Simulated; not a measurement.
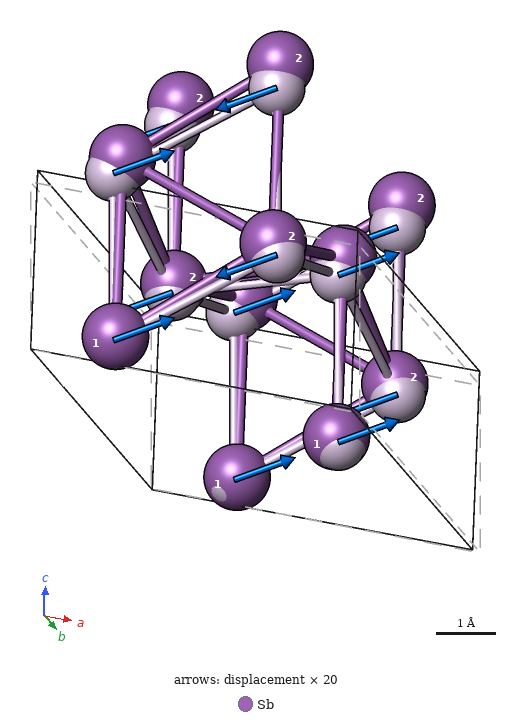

A symmetric starting cell of Sb (made from another compound by putting Sb in place of Bi), drawn pale, and a changed version of it, drawn solid. The blue arrows show how the atoms are displaced (without the part that the change of the cell carries along), magnified 20 times. Besides, the cell is strained by +8.0 % roughly along [1 0 3], +0.8 % along b, −3.0 % along a (volume +5.7 %). Style: ball-and-stick. Shown: the conventional cell (2 times the calculation's cell), repeated 1 × 1 × 2 with one cell outlined, from a free direction. Lengths and directions refer to the drawn axes.

Level of theory: DFT PBEsol, scalar-relativistic, plane waves, PAW. Settings: plane-wave cutoff 420 eV; k-point mesh 10 × 10 × 14; occupations gaussian; smearing width 0.1 eV; no spin polarisation.

> Describe the displacements and the computed response.

Atoms are displaced by 0.06 Å relative to the cell: Sb2 0.06 Å along [−1 0 −1]. No relaxation follows. The starting cell wasn't computed here and needn't be at equilibrium, so the pressure needn't be due to the change alone. Some distances before and after: Sb–Sb 3.180 → 3.379 Å, Sb–Sb 3.632 → 3.461 Å, Sb–Sb 3.040 → 3.106 Å, Sb–Sb 3.090 → 3.144 Å. The space group stays C2/m (No. 12). The pressure is −3.6 GPa (not all of it need come from the change, since the unchanged cell can be under pressure at this level too). The principal stresses (compression positive) are −1.3 GPa along a, −4.2 GPa along b, −5.3 GPa roughly along c. The largest forces, 0.38 eV/Å, act on Sb1 and Sb2; on Sb1 it points along [−1 0 −2]. The forces mostly point back along the displacements (cosine −0.93).

Run time: the PBEsol single point behind this (2 atoms in its input) took 27 s of wall time on one thread (processor not recorded). Command: `dft run input.yaml --threads 1 --pin off --max-ram 1331MiB --backend cpu --events-out ev --progress --plain --runs-dir out`. The program was a development build.
